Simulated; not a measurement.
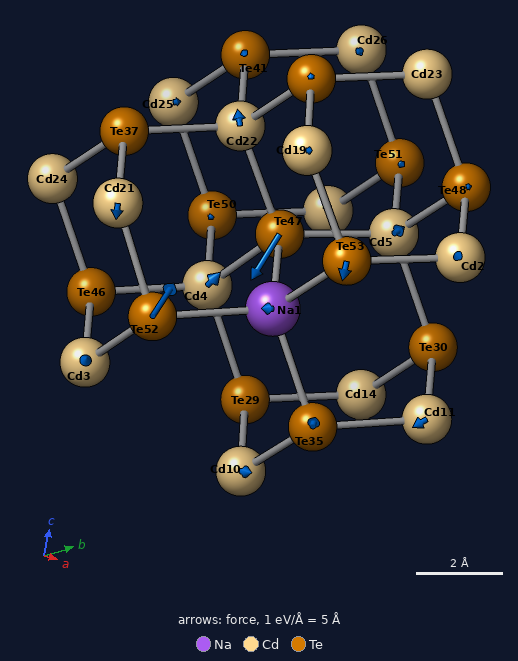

Starting geometry of a defect cell of composition NaCd₂₆Te₂₇ (cell charge −1) with the computed forces as blue arrows. Style: ball-and-stick. Shown: the atoms within 5.8 Å of the atom that moves most (axes of the cell of the calculation), slightly off an axis.

Case: Na on a Cd site (a), charge -1, atoms relaxed at the host's cell.

Method: DFT PBE, scalar-relativistic, plane waves, PAW. Settings: plane-wave cutoff 420 eV; k-point mesh 2 × 2 × 2; occupations gaussian; smearing width 0.01 eV; no spin polarisation; atoms relaxed in a fixed cell; force threshold 0.025 eV/Å; at most 45 steps.

> What follows when this structure is relaxed?

It isn't relaxed: the largest force vector, on a Te atom, is 0.29 eV/Å. The final displacements follow the starting forces only in part (cosine between the two patterns 0.70). The atom that moves furthest is a Te atom (0.074 Å roughly along [3 −2 −2]). Largest moves by element: Te 0.074 Å, Na 0.045 Å, Cd 0.017 Å. The cell doesn't change. Among the contacts that change: Na–Te 3.009 → 2.951 Å, Na–Te 2.982 → 2.953 Å, Cd–Te 2.837 → 2.812 Å, Na–Te 2.966 → 2.945 Å. Among the angles between lasting bonds that change: Na–Te–Cd 105.7° → 108.1°, Cd–Te–Cd 113.1° → 110.8°. The energy falls by 21.9 meV per cell of the calculation in 2 accepted moves (3 points after the start). Largest force component: 0.26 eV/Å at the start, 0.0058 eV/Å at the end. 1 step only repeated the SCF at the same geometry.

Limits of the set-up: the cell is charged, on a uniform background, and energies carry no finite-size correction.

The PBE relaxation behind this (54 atoms in its input) needed 3.1 min of wall time on 8 threads of AMD EPYC 9R45 (Zen 5), with a peak memory of 15 GiB. Command: `dft run input.yaml --threads 8 --pin off --max-ram 20480MiB --backend cpu --events-out ev --progress --plain --runs-dir out`. The machine was shared, so the time is rough. The program was a development build.
